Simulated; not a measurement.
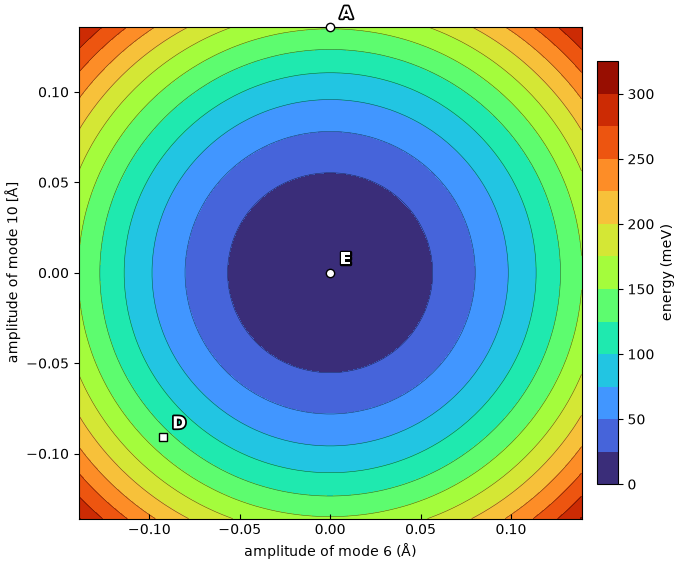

MgSe (P6_3mc, No. 186; 4 atoms in the cell). The energy is mapped over two normal modes frozen in (zone-centre modes of the 4-atom cell of this scan). The first coordinate is: amplitude of mode 6 (161 cm⁻¹), largest displacement; the second: amplitude of mode 10 (264 cm⁻¹), largest displacement. Nothing is relaxed (the cell and all other modes fixed). The scan uses a 7 × 7 grid; 16 points were computed and 33 follow by symmetry. Points are written as (first, second). Energies: meV per cell, counted from the lowest grid point. All numbers below come from DFT PBE, scalar-relativistic, plane waves, PAW. Settings: cutoff 520 eV, k-mesh 6×6×4 in the order of the run's cell vectors, gaussian smearing 0.05 eV, no spin polarisation.

Drawn: filled contours, lettered points. Between grid points the surface is interpolated.

Question: Is A the lowest point of the computed grid?

Answer: No. A lies 153 meV above the lowest grid point, which is at (0.000 Å, 0.000 Å).

Question: What kind of point is each of D, E: minimum, saddle, maximum or slope?

Answer: D: on a slope; E: minimum. (In these two coordinates alone; a stationary point may lie a little off the grid point.)

Question: Rank the lettered points by energy, lowest first.

Answer: E (0 meV), D (134 meV), A (153 meV).

Cost: the run behind this (4 atoms in its input) took 6.3 min on one thread of Arm Neoverse V1. Command: `dft run input.yaml --threads 1 --pin off --max-ram 2048MiB --backend cpu --events-out ev --progress --plain --runs-dir out`. The host was shared, and the program was a development build.
